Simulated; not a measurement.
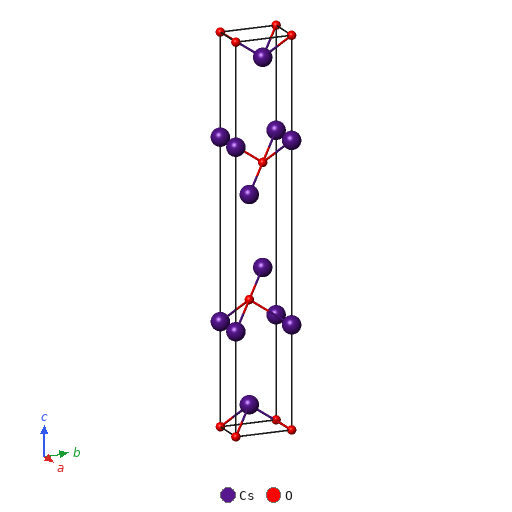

System: Cs₂O, space group R-3m (No. 166). The picture shows the conventional cell.

The cell holds 3 atoms.

Computed with an electronic-structure code: volume and cell lengths of one structure relaxed by several density functionals; plane waves with PAW datasets, Γ-centred k mesh. All runs: no spin polarisation.

| setting | value |
| --- | --- |
| occupations | Gaussian |
| smearing width | 0.02 eV |

The space group named is that of the starting cell.

Predict the volume by functional. The cases: PBE+D3(BJ); PBEsol; PBE.

PBE+D3(BJ) gives 33.83 Å³/atom, PBEsol 34.16 Å³/atom and PBE 39.30 Å³/atom. The gap on the k mesh, in eV, is 1.031 for PBE+D3(BJ), 0.893 for PBEsol and 0.538 for PBE.

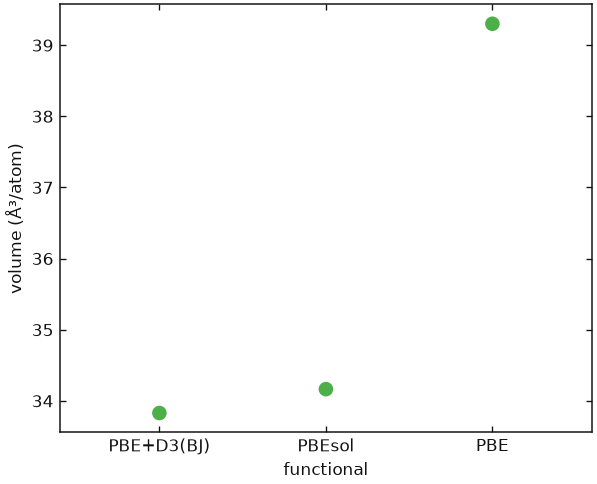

Caveats: a crossing between the sampled k points may be missed.

Time and hardware: 3 of the runs behind this (inputs of 3 atoms) took 58 s to 2.6 min of wall time each, on one thread of Intel Xeon Platinum 8488C (Sapphire Rapids), where recorded. Some hosts were shared, and the program was a development build.
